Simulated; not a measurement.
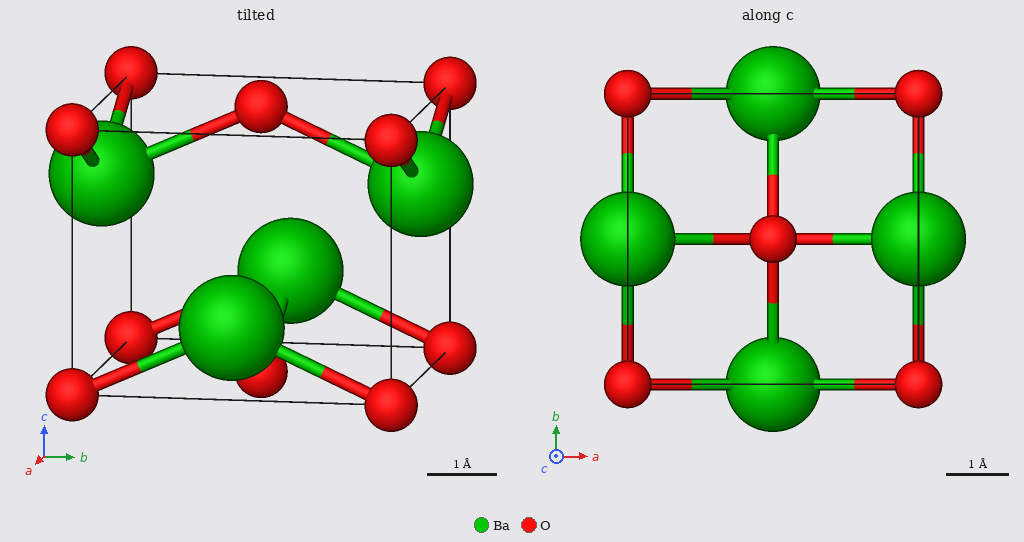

We look at a ball-and-stick model of the crystal slightly off an axis and along the c axis. The frame is the conventional unit cell; atoms at its boundary are shown with their periodic copies.

Sticks join Ba–O up to 3.29 Å (cut-off distances).

### Determine the stoichiometry.

BaO. The cell holds 2 Ba, 2 O, counting shared atoms by their share.

### Give the crystal system and centring.

Primitive tetragonal.

### Identify the space group.

P4/nmm (No. 129), with Ba on 2c and O on 2a.

The initial geometry was a structure listed in the Materials Project. Earlier steps of the study may have refined or changed the cell and positions. It went into a calculation with the program.

Cost: the PBE single point behind this (4 atoms in its input) took 8.2 s of wall time on one thread (processor not recorded). The program was a development build.
